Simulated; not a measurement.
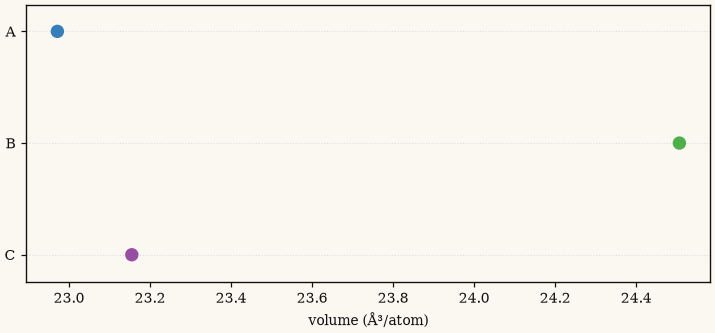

Plotted: volume by functional for TaInSe₂, space group P-6m2 (No. 187). The labels are replaced by letters. In alphabetical order the cases are: PBE; PBE+D3(BJ); PBEsol.

Cell as given: a = 3.441 Å, b = 3.441 Å, c = 9.348 Å, α = 90.00°, β = 90.00°, γ = 120.00°; 4 atoms.

Calculation: volume and cell lengths of one structure relaxed by several density functionals; plane waves with PAW datasets, Γ-centred k mesh. All runs: no spin polarisation.

- occupations: Gaussian
- smearing width: 0.1 eV

The space group named is that of the starting cell.

Which letter stands for which functional?

A: PBEsol (23.0 Å³/atom); B: PBE (24.5 Å³/atom); C: PBE+D3(BJ) (23.2 Å³/atom).

Timing: 3 of the runs behind this (inputs of 4 atoms) took 2.6 to 3.4 min of wall time each, on one thread of Arm Neoverse V2. The hosts were shared with other jobs. The program was a development build.
